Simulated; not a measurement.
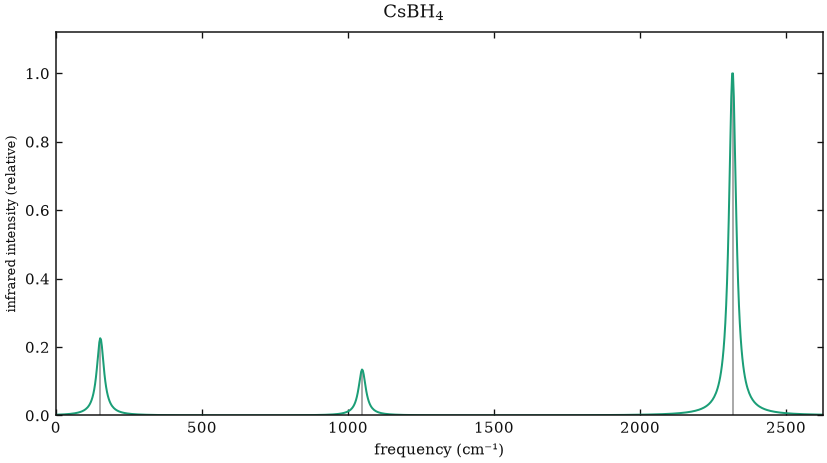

The plot gives the computed infrared spectrum of the zone-centre phonons for CsBH₄, space group F-43m (No. 216). Lines are broadened by Lorentzians of 30 cm⁻¹ full width; the spectrum is scaled to its strongest line. These are zero-field (TO) frequencies; inactive modes don't show.

Starting cell:
```
Cs B H
1.0
     0.00000    3.60965    3.60965
     3.60965    0.00000    3.60965
     3.60965    3.60965    0.00000
Cs B H
1 1 4
Direct
  0.00000 0.00000 0.00000
  0.50000 0.50000 0.50000
  0.59883 0.59883 0.59883
  0.20351 0.59883 0.59883
  0.59883 0.59883 0.20351
  0.59883 0.20351 0.59883
```

Calculation: perturbation theory at the zone centre of a relaxed insulator, optical modes (intensities summed over a level), dielectric tensors and Born charges, a negative frequency is imaginary, spin-unpolarised plane waves. Level: PBEsol.

periodic directions 3; potentials PAW; wave cutoff 420 eV; k mesh 6×6×6.

> Which are the strongest infrared lines?

The strongest infrared line is at 2316.9 cm⁻¹, followed by 152.5 (22 % of it) and 1048.8 (13 % of it).

The computed values:

| frequency (cm⁻¹) | degeneracy | infrared ((debye/Å)²/amu) |
| --- | --- | --- |
| 152.5 | 3 | 7.86 |
| 311.6 | 3 | 0 |
| 1048.8 | 3 | 4.67 |
| 1171.7 | 2 | 0 |
| 2270.2 | 1 | 0 |
| 2316.9 | 3 | 35.1 |

Time and hardware: the PBEsol phonon run behind this needed 16 s on 4 threads of Arm Neoverse V1, with a peak memory of 0.69 GiB. Launch command: `dft run input.yaml --threads 4 --pin off --max-ram 5529MiB --backend cpu --events-out ev --progress --plain --runs-dir out`. The host was shared, so the time is rough. The program was a development build.
